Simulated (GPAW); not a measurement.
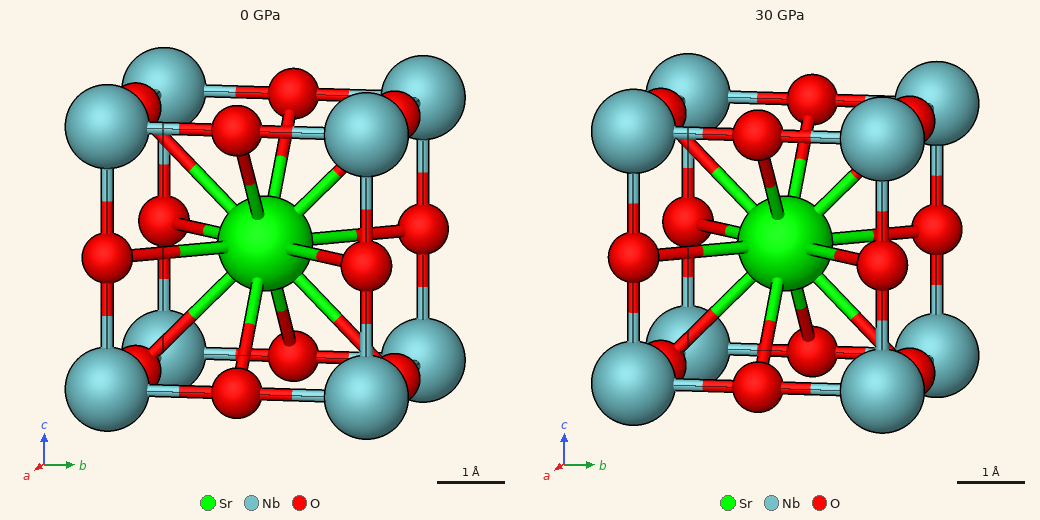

SrNbO₃, cubic perovskite, space group Pm-3m (No. 221), relaxed (cell and atoms) under a series of hydrostatic pressures; the conventional cell is drawn at the lowest and the highest, to one scale (sticks follow a distance rule). The start was a structure listed in the Materials Project. It needn't be the stable form of this composition.

Alike in all runs: GPAW 26.7.0; functional PBEsol; potentials PAW data sets generated in the run's folder for this functional; cutoff 800 eV; k mesh 6 × 6 × 6 on the run's cell of 5 atoms; occupations fermi-dirac, width 0.05 eV; no spin polarisation; no spin-orbit coupling.

| pressure (GPa) | volume (Å³/atom) | a (Å) |
| --- | --- | --- |
| 0.0 | 12.904 | 4.011 |
| 2.0 | 12.771 | 3.997 |
| 4.9 | 12.586 | 3.978 |
| 9.8 | ? | ? |
| 19.8 | 11.826 | 3.896 |
| 30.0 | 11.414 | 3.850 |

Fit a third-order Birch-Murnaghan equation to the rows given and use it to fill in the volume that is left out.

Answer. The fit gives V0 = 12.90 Å³/atom, B0 = 188 GPa and B0′ = 4.3, which puts the volume at 9.8 GPa at 12.31 Å³/atom. The run gave volume 12.307 Å³/atom; a 3.948 Å.

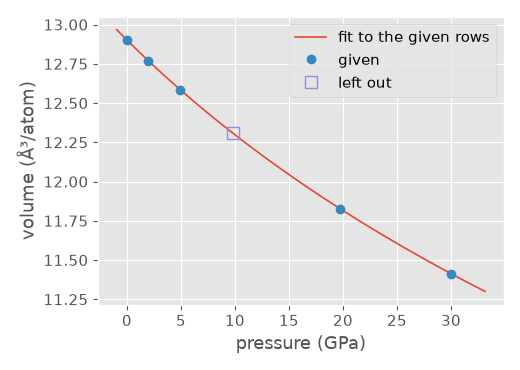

Volume against pressure, with the fit. The structure was kept in its own symmetry, so a change to another phase within this range wouldn't be seen.

Caveat: the grids may change between steps; an odd number of electrons without spin polarisation forces a metal, and a magnetic or distorted state may lie lower.

Run times: 6 timed runs behind this (PBEsol cell relaxation; inputs of 5 atoms) took 3 to 3.7 min of wall time each (median 3.1 min), on one thread of Arm Neoverse V1. The hosts were shared with other jobs.
